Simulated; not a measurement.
# A series of single points on Fe2Si

System: Fe2Si (3 atoms in the cell).
Method: Kohn-Sham DFT of a periodic cell, PBEsol, built-in PAW, spin-polarised.

The 6 runs differ only in the geometry, by an even scaling of the cell at fixed fractional positions. The structure derives from a Materials Project entry.

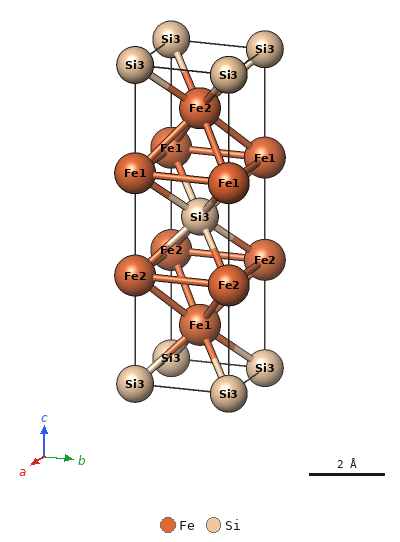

Figure 1. The structure of run 4 (ball-and-stick view of the cell 2 times as large as that of the calculation, set on its symmetry axes, seen slightly off an axis; atoms are numbered from 1 in the order of the input).

## Input of run 4
```yaml
crystal:
  lattice:
    - [-1.347484, 1.347484, 4.452568]
    - [1.347484, -1.347484, 4.452568]
    - [1.347484, 1.347484, -4.452568]
  atoms:
    - { symbol: Fe, position: [0.660368, 0.660368, 0.0], spin: 3.0 }
    - { symbol: Fe, position: [0.339632, 0.339632, 0.0], spin: 3.0 }
    - { symbol: Si, position: [0.0, 0.0, 0.0] }
hamiltonian:
  xc: pbesol
  pseudopotentials: { kind: paw }
magnetization:
  spin_polarized: true
kpoints:
  mp_grid: { grid: [14, 14, 14] }
scf:
  occupations: { method: fermi_dirac, width: 0.05 }
output:
  forces: true
  stress: true
  eigenvalues: true
```

Command:
```bash
dft run input.yaml --threads 2 --pin off --max-ram 5632MiB --backend cpu --events-out ev --progress --plain --runs-dir out
```

Lattice vectors (Å) and fractional positions of run 4:
```
  -1.347484    1.347484    4.452568
   1.347484   -1.347484    4.452568
   1.347484    1.347484   -4.452568
Fe  0.660368  0.660368  0.000000
Fe  0.339632  0.339632  0.000000
Si  0.000000  0.000000  0.000000
```

Run 5 differs from it as follows:
```diff
-    - [-1.347484, 1.347484, 4.452568]
-    - [1.347484, -1.347484, 4.452568]
-    - [1.347484, 1.347484, -4.452568]
+    - [-1.3564079952, 1.3564079952, 4.4820560647]
+    - [1.3564079952, -1.3564079952, 4.4820560647]
+    - [1.3564079952, 1.3564079952, -4.4820560647]
```

## Results, with one run withheld

| run | volume per atom (Å³) | free energy per atom, from the lowest run given (meV) | pressure (GPa) |
| --- | --- | --- | --- |
| 1 | 10.133 | 5.05 | 6.64 |
| 2 | 10.348 | 0.00 | 0.97 |
| 3 | 10.564 | 2.15 | −4.06 |
| 4 | 10.779 | 10.69 | −8.53 |
| 5 | 10.995 | ? | ? |
| 6 | 11.426 | 67.64 | −19.00 |

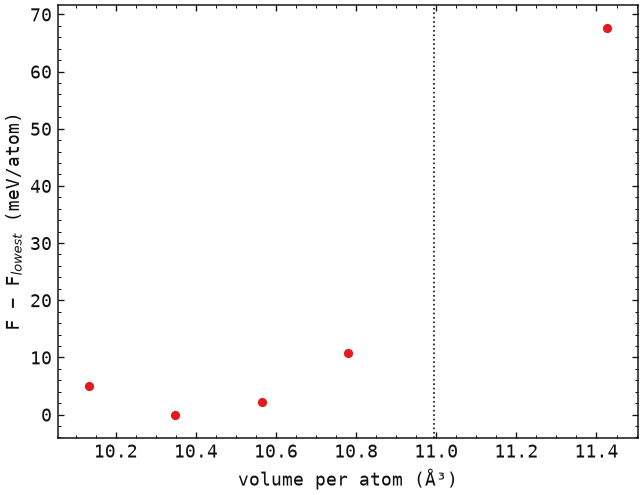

Figure 2. Free energy per atom of the runs given; the dotted line marks run 5.

What should run 5 give?

A cubic polynomial in V^(−2/3) (the Birch–Murnaghan form), fitted to the 5 runs given, misses them by at most 0.01 meV per atom. With x = V^(−2/3) − 0.20678 Å⁻², it reads F = 4.3098 − 2703.4 x + 4.0861e+05 x² + 9.8078e+05 x³ (meV per atom). At run 5 it gives 24.91 meV per atom, and the run itself gives 24.89. The slope of the fit gives a pressure −dF/dV of −12.48 GPa there, and the run prints −12.48 GPa. The fit has its minimum at 10.388 Å³ per atom, where V d²F/dV² gives 253 GPa. Cell shape and fractional positions are held, so this is the stiffness under even scaling; the relaxed bulk modulus wasn't computed.

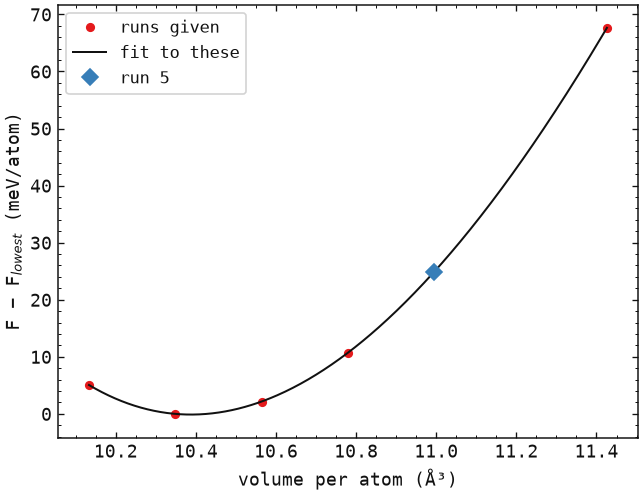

Figure 3. The fit and the withheld run.

## Output, shortened to warnings, some set-up lines, iterations and results (run 5)
```
Basis set: ecut = 420 eV, 675 PW (Γ), FFT grids on a1+a3, a2+a3, a3, exchange–correlation on 40×40×72 points (8 copies of the dense FFT grid, shifted against one another)
Symmetry: 16 space group operations
k-points: 244 of 2744
Initial density: superposition of atomic densities (chi_scale 0.1, normalization cell)
[...]
SCF iter   1: F=—  HF=-9520.829939 eV  |F-HF|=—  |Δ(HF+E_count)|=         —  Δρ=2.18e-1 (↑2.18e-1 ↓9.63e-2)  dr2=4.23e0  dr2_m=7.10e0  M=2.273 μB ∫|m|=2.516 μB  β_m=0.30  …
SCF iter   2: F=—  HF=-9518.569260 eV  |F-HF|=—  |Δ(HF+E_count)|=    2.26e0  Δρ=9.87e-2 (↑9.87e-2 ↓7.96e-2)  dr2=2.95e-1  dr2_m=2.35e0  M=2.588 μB ∫|m|=2.871 μB  β_m=0.44  …
SCF iter   3: F=—  HF=-9519.706056 eV  |F-HF|=—  |Δ(HF+E_count)|=    1.14e0  Δρ=4.07e-2 (↑3.89e-2 ↓4.07e-2)  dr2=1.92e-1  dr2_m=4.57e-1  M=2.524 μB ∫|m|=2.834 μB  β_m=0.61  …
SCF iter   4: F=—  HF=-9520.263138 eV  |F-HF|=—  |Δ(HF+E_count)|=   5.57e-1  Δρ=1.11e-2 (↑1.11e-2 ↓1.06e-2)  dr2=2.43e-1  dr2_m=2.59e-4  M=2.459 μB ∫|m|=2.784 μB  β_m=0.79  …
SCF iter   5: F=—  HF=-9520.197168 eV  |F-HF|=—  |Δ(HF+E_count)|=   6.60e-2  Δρ=7.83e-3 (↑7.03e-3 ↓7.83e-3)  dr2=4.81e-2  dr2_m=2.19e-4  M=2.374 μB ∫|m|=2.680 μB  β_m=0.89  …
SCF iter   6: F=—  HF=-9520.213782 eV  |F-HF|=—  |Δ(HF+E_count)|=   1.66e-2  Δρ=9.99e-4 (↑9.99e-4 ↓5.56e-4)  dr2=3.41e-4  dr2_m=1.07e-4  M=2.411 μB ∫|m|=2.723 μB  β_m=0.92  …
SCF iter   7: F=—  HF=-9520.214957 eV  |F-HF|=—  |Δ(HF+E_count)|=   1.18e-3  Δρ=1.12e-3 (↑1.12e-3 ↓1.75e-4)  dr2=3.45e-4  dr2_m=8.77e-5  M=2.408 μB ∫|m|=2.718 μB  β_m=0.96  …
SCF iter   8: F=—  HF=-9520.215078 eV  |F-HF|=—  |Δ(HF+E_count)|=   1.21e-4  Δρ=4.42e-4 (↑4.42e-4 ↓7.43e-5)  dr2=6.70e-5  dr2_m=1.27e-5  M=2.408 μB ∫|m|=2.718 μB  β_m=0.98  …
SCF iter   9: F=—  HF=-9520.215079 eV  |F-HF|=—  |Δ(HF+E_count)|=   6.06e-7  Δρ=2.71e-5 (↑1.81e-5 ↓2.71e-5)  dr2=7.50e-8  dr2_m=1.47e-7  M=2.409 μB ∫|m|=2.718 μB  β_m=0.99  …
SCF iter  10: F=—  HF=-9520.215079 eV  |F-HF|=—  |Δ(HF+E_count)|=   5.02e-8  Δρ=6.02e-6 (↑4.16e-6 ↓6.02e-6)  dr2=2.09e-9  dr2_m=7.41e-9  M=2.409 μB ∫|m|=2.718 μB  β_m=0.99  …
SCF iter  11: F=-9520.215079 eV  HF=-9520.215079 eV  |F-HF|=6.40e-10  |Δ(HF+E_count)|=  5.28e-11  Δρ=7.87e-7 (↑7.87e-7 ↓6.05e-7)  dr2=7.60e-10  dr2_m=6.72e-12  M=2.409 μB …
SCF 1 converged in 11 iterations: F = -9520.215079 eV  dr2 = 7.60e-10
SCF converged after 11 iterations
Magnetization: 2.4090 μB (19.2045 up, 16.7955 down)
Absolute magnetization: 2.7184 μB (∫|ρ↑−ρ↓|, with the PAW one-centre terms)
Spin contamination: 0.0387 ħ² per cell (⟨S²⟩ above its minimum at these occupations)
Per-site moments (μB) at R_I (Å): [(1.2654809720787548, 0.9888180544848898), (1.2654809720787552, 0.98881805448489), (-0.05785959373571968, 0.9888180544848898)]
Free energy (F): -9520.215079 eV
Harris-Foulkes:  -9520.215079 eV  (|F-HF|=6.40e-10)
Internal energy: -9520.197225 eV  (E = F + TS)
E sigma→0 (E₀):  -9520.206152 eV
Entropy (-TS):   -0.017854 eV (-5.951 meV/atom)
Fermi energy:    17.590875 eV
--- Per-component energies (eV) ---
  E_band       = -408.393581
  E_kinetic    = 754.826698
  E_local      = -4923.633185  (includes V_loc(G=0)·N_el)
  E_nonlocal   = 459.199975
  E_hartree    = 2125.798572
  E_xc         = -293.264289
  E_vxc        = -355.495219  (∫ρ·V_xc dr)
  E_paw        = -3166.904367  (= ΣΔE_a)
  E_vpaw       = -594.888279  (= ΣTr[D̂ρ^β])
  E_aug_tail   = 0.001576  (compensation charges beyond the density's cutoff)
  E_ewald      = -4476.612169
  E_core_change = 0.389964  (= ΣΔE_core)
  E_smearing   = -0.017854  (= −TS)
  E_closure    = 0.000000  (closes the sum)
  Σ components = -9520.215079   (vs F -9520.215079, Δ=0.00e0)
--- Forces (eV/Å), atoms counted from 1 ---
  atom   1  Fe     0.00000000     0.00000000     0.07556101
  atom   2  Fe    -0.00000000     0.00000000    -0.07556101
  atom   3  Si    -0.00000000     0.00000000     0.00000000
  max |Σ_I F_I| component: 2.78e-17 eV/Å
--- Stress (GPa, compression-positive) ---
      -12.377341      -0.000000       0.000000
       -0.000000     -12.377341       0.000000
        0.000000      -0.000000     -12.694033
  P = ⅓ Tr σ = -12.4829 GPa (-124.829 kbar)
```
